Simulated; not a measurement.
**Al$_{8}$As$_{8}$H$_{6}$C$_{2}$SO: single-point calculation (part 1 of 2)**

System: Al$_{8}$As$_{8}$H$_{6}$C$_{2}$SO (slab, 26 atoms in the cell).
Method: DFT PBE, scalar-relativistic, plane waves, PAW, no spin polarisation.

The structure derives from an entry of the Crystallography Open Database. It belongs to a series of runs on one base structure; here: the whole at its places in the relaxed adsorbed structure.

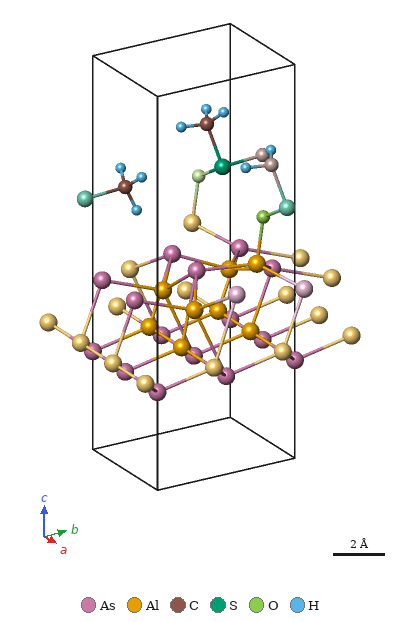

The input geometry (ball-and-stick view of the cell of the calculation, with the vacuum cut short, seen slightly off an axis; neighbours outside the cell are drawn fainter). An atom can appear more than once, as a periodic image.

### The input
```yaml
crystal:
  lattice:
    - [8.1000684671, 0.0, 0.0]
    - [-4.0500342335, 7.0148650649, 0.0]
    - [0.0, 0.0, 25.3773488804]
  atoms:
    - { symbol: As, position: [0.5, 0.0, 0.3152417551] }
    - { symbol: As, position: [0.5, 0.5, 0.3152417551] }
    - { symbol: As, position: [0.0, 0.0, 0.3152417551] }
    - { symbol: As, position: [0.0, 0.5, 0.3152417551] }
    - { symbol: Al, position: [0.1666666667, 0.8333333333, 0.3478184351] }
    - { symbol: Al, position: [0.1666666667, 0.3333333333, 0.3478184351] }
    - { symbol: Al, position: [0.6666666667, 0.8333333333, 0.3478184351] }
    - { symbol: Al, position: [0.6666666667, 0.3333333333, 0.3478184351] }
    - { symbol: As, position: [0.7377185528, 0.9572155916, 0.4456365814] }
    - { symbol: As, position: [0.7099328133, 0.421128849, 0.4673010488] }
    - { symbol: As, position: [0.2230275754, 0.9632157737, 0.4440783837] }
    - { symbol: As, position: [0.2328220908, 0.4670556119, 0.460796451] }
    - { symbol: Al, position: [0.4020219854, 0.8036672209, 0.4303813945] }
    - { symbol: Al, position: [0.4064540969, 0.3197230764, 0.4218750175] }
    - { symbol: Al, position: [0.8890646722, 0.7750368933, 0.4718395314] }
    - { symbol: Al, position: [0.9091522171, 0.3118207569, 0.4234506573] }
    - { symbol: C, position: [0.2160634624, 0.1335161328, 0.5822675321] }
    - { symbol: S, position: [0.1277523588, -0.116602446, 0.5704767055] }
    - { symbol: C, position: [0.0603820587, -0.1987506997, 0.6379807893] }
    - { symbol: O, position: [-0.0759814563, -0.1948109935, 0.5466478584] }
    - { symbol: H, position: [0.2419757191, 0.2044077549, 0.5438272751] }
    - { symbol: H, position: [0.3513827174, 0.1901150946, 0.603757311] }
    - { symbol: H, position: [0.1095346833, 0.1503380152, 0.6046198614] }
    - { symbol: H, position: [-0.0400376374, -0.1562082878, 0.6528036696] }
    - { symbol: H, position: [-0.0066416528, -0.3543626065, 0.6368364064] }
    - { symbol: H, position: [0.1904340365, -0.1378953409, 0.6619804604] }
basis:
  ecutwfc: 420
kpoints:
  mp_grid: { grid: [2, 2, 1] }
hamiltonian:
  xc: pbe
scf:
  occupations: { method: gaussian, width: 0.05 }
output:
  forces: true
  eigenvalues: true
  write_density: true
  volumetric_format: npy
efield:
  axis: 3
  dipole_correction: true
  ramp_width: 0.04
```

Launch command:
```bash
dft run input.yaml --threads 4 --pin off --max-ram 10240MiB --backend cpu --events-out ev --progress --plain --runs-dir out
```

### Output
```
Engine: dft, x86_64-unknown-linux-gnu
Pseudopotentials: kind: paw
Pseudopotential: As, paw, valence charge 15, recommended cutoff 420 eV (normal), As.paw
Pseudopotential: Al, paw, valence charge 3, recommended cutoff 420 eV (normal), Al.paw
Pseudopotential: C, paw, valence charge 4, recommended cutoff 420 eV (normal), C.paw
Pseudopotential: S, paw, valence charge 6, recommended cutoff 420 eV (normal), S.paw
Pseudopotential: O, paw, valence charge 6, recommended cutoff 420 eV (normal), O.paw
Pseudopotential: H, paw, valence charge 1, recommended cutoff 420 eV (normal), H.paw
Functional definition: PBE
  parameter kappa = 0.804
  parameter beta = 0.06672455060314922
  exchange = pbe_x(kappa = kappa, mu = beta*pi^2/3)
  correlation = pbe_c(beta = beta)
Crystal: 26 atoms, lattice volume = 1441.963 Å³
Basis set: ecut = 420 eV, 28315 PW (Γ), exchange–correlation on 120×120×360 points (8 copies of the dense FFT grid, shifted against one another)
Bands: 111, of which v1, the nominal top of the filled ones, is band 85 counted from 1 (84 counted from 0)
Symmetry: 1 space group operations
Space group: P1 (ITA 1), of the structure as read, at distance tolerance 1.1e-4 Å
k-points: 4
Non-local potential: As, projectors of the file, l = 0: 2, l = 1: 2, l = 2: 3, l = 3: 1
Non-local potential: Al, projectors of the file, l = 0: 2, l = 1: 2, l = 2: 1
Non-local potential: C, projectors of the file, l = 0: 2, l = 1: 2, l = 2: 1
Non-local potential: S, projectors of the file, l = 0: 2, l = 1: 2, l = 2: 2
Non-local potential: O, projectors of the file, l = 0: 2, l = 1: 2, l = 2: 1
Non-local potential: H, projectors of the file, l = 0: 2, l = 1: 1
PAW form: soft (Blöchl's): semilocal exchange-correlation on the pseudo side does not see the compensation charge
PAW one-centre angular grid: As, 590 points (default); XC on 64 Gauss nodes
PAW one-centre angular grid: Al, 110 points (default); XC on 64 Gauss nodes
PAW one-centre angular grid: C, 110 points (default); XC on 64 Gauss nodes
PAW one-centre angular grid: S, 110 points (default); XC on 64 Gauss nodes
PAW one-centre angular grid: O, 110 points (default); XC on 64 Gauss nodes
PAW one-centre angular grid: H, 110 points (default); XC on 64 Gauss nodes
Initial density: superposition of atomic densities (neutral atoms: chi_scale 0, normalization atom), corrected by the library's trained network
Initial wavefunctions: pseudopotential atomic-orbital guess
Functional: x = pbe(κ = 0.804, μ = 0.2195149727645171), c = pbe(β = 0.06672455060314922)
SCF iter   1: F=—  HF=-45218.277582 eV  |F-HF|=—  |Δ(HF+E_count)|=         —  Δρ=2.59e-3  dr2=1.05e0  ethr=1.77e-3  p=0.338 e·Å  D=4.24e-2 V/Å  ΔV_dip=-1.08 eV  dr2_dipole=4.62e-1  V_vac-E_F(+/−)=3.93/5.01 eV  ⟨swp⟩=8.0  Hψ=1962  notcnv=0  defer=17
efield: sawtooth ramp at fractional position 0.9686 (placed from the atoms, in the widest stretch of the axis that holds none; the zero of the levels goes with the place), width 0.0400; the density the first Hamiltonian is built on has a dipole p = 0.338 e·Å; the dipole correction subtracts the counter field D = 4.24e-2 V/Å, which shifts the + side's vacuum level by -1.08 eV against the − side's; the planar-averaged density in the ramp window peaks in size at 3.4e-6 e/Å³
preconditioner: auto → Resta (q_TF=auto, 1.910 Å⁻¹)  ε∞=2.1  [insulator: Δε(μ)=0.735 eV  Ē_g=8.802 eV  σ=0.050 eV  W_gap=1.00  n_scr=176 (ndim 8)  ℏωp=9.1 eV  f_vac=0.640  D(μ)=0.00/eV (n_scr^D=0)  ε∞_Penn≈2.1  vacuum switching on, ρ_ref=5.6e-3 e/Å³]
SCF iter   2: F=—  HF=-45218.161236 eV  |F-HF|=—  |Δ(HF+E_count)|=   1.16e-1  Δρ=3.74e-3  dr2=2.16e0  ethr=6.20e-4  p=1.156 e·Å  D=1.45e-1 V/Å  ΔV_dip=-3.68 eV  dr2_dipole=5.10e-1  V_vac-E_F(+/−)=1.65/5.33 eV  ⟨swp⟩=3.0  Hψ=699  notcnv=0  defer=77
SCF iter   3: F=—  HF=-45217.967043 eV  |F-HF|=—  |Δ(HF+E_count)|=   1.94e-1  Δρ=1.42e-3  dr2=2.11e-1  ethr=6.20e-4  p=0.798 e·Å  D=1.00e-1 V/Å  ΔV_dip=-2.54 eV  dr2_dipole=1.08e-1  V_vac-E_F(+/−)=2.37/4.92 eV  ⟨swp⟩=3.0  Hψ=592  notcnv=0  defer=73
SCF iter   4: F=—  HF=-45217.927497 eV  |F-HF|=—  |Δ(HF+E_count)|=   3.95e-2  Δρ=7.72e-4  dr2=1.39e-2  ethr=1.24e-4  p=0.995 e·Å  D=1.25e-1 V/Å  ΔV_dip=-3.17 eV  dr2_dipole=3.06e-3  V_vac-E_F(+/−)=1.85/5.02 eV  ⟨swp⟩=2.5  Hψ=535  notcnv=0  defer=77
SCF iter   5: F=—  HF=-45217.926927 eV  |F-HF|=—  |Δ(HF+E_count)|=   5.71e-4  Δρ=3.46e-4  dr2=2.09e-3  ethr=8.16e-6  p=1.078 e·Å  D=1.35e-1 V/Å  ΔV_dip=-3.43 eV  dr2_dipole=6.30e-5  V_vac-E_F(+/−)=1.58/5.01 eV  ⟨swp⟩=2.0  Hψ=572  notcnv=0  defer=77
SCF iter   6: F=—  HF=-45217.927308 eV  |F-HF|=—  |Δ(HF+E_count)|=   3.81e-4  Δρ=1.34e-4  dr2=3.29e-4  ethr=1.23e-6  p=1.081 e·Å  D=1.36e-1 V/Å  ΔV_dip=-3.44 eV  dr2_dipole=1.55e-7  V_vac-E_F(+/−)=1.56/5.01 eV  ⟨swp⟩=2.0  Hψ=553  notcnv=0  defer=77
SCF iter   7: F=—  HF=-45217.927365 eV  |F-HF|=—  |Δ(HF+E_count)|=   5.75e-5  Δρ=3.78e-5  dr2=3.46e-5  ethr=1.93e-7  p=1.083 e·Å  D=1.36e-1 V/Å  ΔV_dip=-3.45 eV  dr2_dipole=6.87e-6  V_vac-E_F(+/−)=1.56/5.01 eV  ⟨swp⟩=2.0  Hψ=546  notcnv=0  defer=77
SCF iter   8: F=—  HF=-45217.927481 eV  |F-HF|=—  |Δ(HF+E_count)|=   1.16e-4  Δρ=1.67e-5  dr2=6.03e-6  ethr=2.03e-8  p=1.086 e·Å  D=1.36e-1 V/Å  ΔV_dip=-3.46 eV  dr2_dipole=3.98e-7  V_vac-E_F(+/−)=1.55/5.01 eV  ⟨swp⟩=2.0  Hψ=624  notcnv=0  defer=78
SCF iter   9: F=—  HF=-45217.927483 eV  |F-HF|=—  |Δ(HF+E_count)|=   1.95e-6  Δρ=5.69e-6  dr2=7.04e-7  ethr=3.55e-9  p=1.085 e·Å  D=1.36e-1 V/Å  ΔV_dip=-3.46 eV  dr2_dipole=1.56e-7  V_vac-E_F(+/−)=1.55/5.01 eV  ⟨swp⟩=2.0  Hψ=534  notcnv=0  defer=78
SCF iter  10: F=-45217.927483 eV  HF=-45217.927483 eV  |F-HF|=6.18e-9  |Δ(HF+E_count)|=   6.24e-7  Δρ=1.93e-6  dr2=8.19e-8  ethr=5.88e-11  p=1.085 e·Å  D=1.36e-1 V/Å  ΔV_dip=-3.46 eV  dr2_dipole=1.05e-9  V_vac-E_F(+/−)=1.55/5.01 eV  ⟨swp⟩=24.0  Hψ=3058  notcnv=0
SCF 1 converged in 10 iterations: F = -45217.927483 eV  dr2 = 8.19e-8
  greatest PAW one-centre occupation: 0.999 electrons in one spin orbital (limit 2), on the As atom at site 1 (counted from 0), in its partial waves of l = 2
```

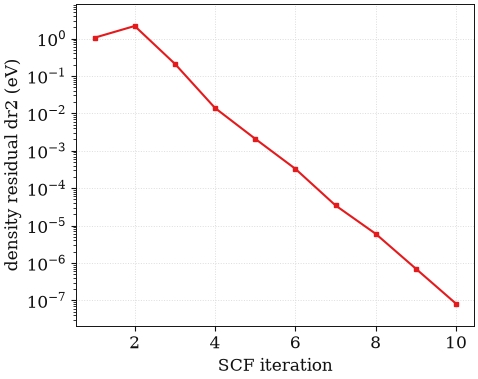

Convergence of the self-consistent field: density residual dr2 against the SCF iteration. The residual comes down, with one marked jump up, by a factor of about 2, at step 2.

```
SCF converged after 10 iterations
Free energy (F): -45217.927483 eV
Harris-Foulkes:  -45217.927483 eV  (|F-HF|=6.18e-9)
Internal energy: -45217.927483 eV  (E = F + TS)
E sigma→0 (E₀):  -45217.927483 eV
Fermi energy:    -0.046740 eV
Dipole field:    D = 0.136149 V/Å  (p = 1.084944 e·Å, saw-weighted, corrected)
Work function:   Φ+ = 1.5504 eV   Φ− = 5.0055 eV
Levels:          The Fermi level and band energies are counted from a zero that moves with the ramp; work functions are not
--- Per-component energies (eV) ---
  E_band       = -3417.645250
  E_kinetic    = 1547.916908
  E_local      = -107454.952977  (includes V_loc(G=0)·N_el)
  E_nonlocal   = -5142.177231
  E_hartree    = 53523.987638
  E_xc         = -1265.626248
  E_vxc        = -1226.268667  (∫ρ·V_xc dr)
  E_paw        = -19381.022729  (= ΣΔE_a)
  E_vpaw       = 1767.640127  (= ΣTr[D̂ρ^β])
  E_aug_tail   = -0.005686  (compensation charges beyond the density's cutoff)
  E_efield     = 0.073857  (sawtooth field / dipole correction)
  E_vefield    = 42.224547  (∫n·V_field dr)
  E_ewald      = 32953.878984
  E_smearing   = -0.000000  (= −TS)
  E_closure    = -0.000000  (closes the sum)
  Σ components = -45217.927483   (vs F -45217.927483, Δ=0.00e0)
--- Forces (eV/Å), atoms counted from 1 ---
  atom   1  As     0.00282115    -0.31256590     0.38725856
  atom   2  As     0.07694439    -0.47590718     0.66377269
  atom   3  As     0.00364164     0.20994029    -0.31272869
  atom   4  As    -0.08511446    -0.46506568     0.66110651
  atom   5  Al    -0.53673159     0.57888760    -0.11362856
  atom   6  Al    -0.08077428    -0.26157140    -0.80703858
  atom   7  Al     0.54376293     0.62766017     0.05600807
  atom   8  Al     0.07696137     0.10102921    -0.53427212
  atom   9  As     0.00109241     0.00233617     0.00076323
  atom  10  As     0.00174635     0.00147127    -0.00401456
  atom  11  As    -0.00097112    -0.00189648     0.00252582
  atom  12  As    -0.00175563     0.00044043    -0.00114135
  atom  13  Al     0.00104563    -0.00075493    -0.00132370
  atom  14  Al    -0.00053862     0.00048494    -0.00084439
  atom  15  Al    -0.00330149    -0.00161026    -0.00700702
  atom  16  Al     0.00032169    -0.00216772     0.00002948
  atom  17  C      0.00119686    -0.00330032     0.00353202
  atom  18  S      0.01752469     0.01524723     0.01455833
  atom  19  C     -0.00078061    -0.00116615    -0.00206132
  atom  20  O     -0.01635995    -0.00469877     0.00322675
  atom  21  H      0.00088582    -0.00038556     0.00260379
  atom  22  H     -0.00817636    -0.00392572    -0.00456095
  atom  23  H      0.00727041    -0.00070754    -0.00368394
  atom  24  H      0.00525317    -0.00303364    -0.00073246
  atom  25  H     -0.00131274     0.00423106     0.00190987
  atom  26  H     -0.00464374    -0.00294249    -0.00418854
  max |Σ_I F_I| component: 6.90e-5 eV/Å
--- Band table (eV) ---
```

Cost: the PBE single point behind this (26 atoms in its input) took 14 s of wall time on 4 threads of Intel Xeon Platinum 8259CL (Skylake/Cascade Lake), with a peak memory of 3.5 GiB. The host was shared with other jobs. The program was a development build.
